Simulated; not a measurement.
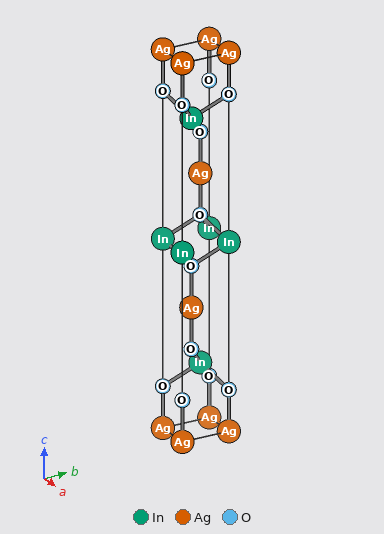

Ball-and-stick drawing of the structure, looking slightly off an axis. Lines trace the edges of the conventional unit cell.

Sticks mark Ag–O up to 2.65 Å, In–O up to 2.70 Å (cut-off distances).

### Work out the formula from the picture.

InAgO2. The cell holds 3 In, 3 Ag, 6 O, counting shared atoms by their share.

### Which Bravais lattice does it have?

Rhombohedral (trigonal R) lattice; the crystal system is trigonal.

### Give the space group.

R-3m (No. 166), with In on 3b, Ag on 3a and O on 6c.

### What structure family is shown?

Delafossite (3R) type.

### How many neighbours does Ag have, and of what kind?

Each Ag has two O in a linear arrangement.

### In how many dimensions do the bonds extend?

The bonds build a three-dimensional framework.

Provenance: a structure as deposited in the Crystallography Open Database. It is drawn as it came out of a relaxation with the program, DFT PBE, scalar-relativistic, plane waves, PAW.

A run of the PBE cell relaxation behind this (4 atoms in its input) took 1.9 min on one thread (processor not recorded). The program was a development build.
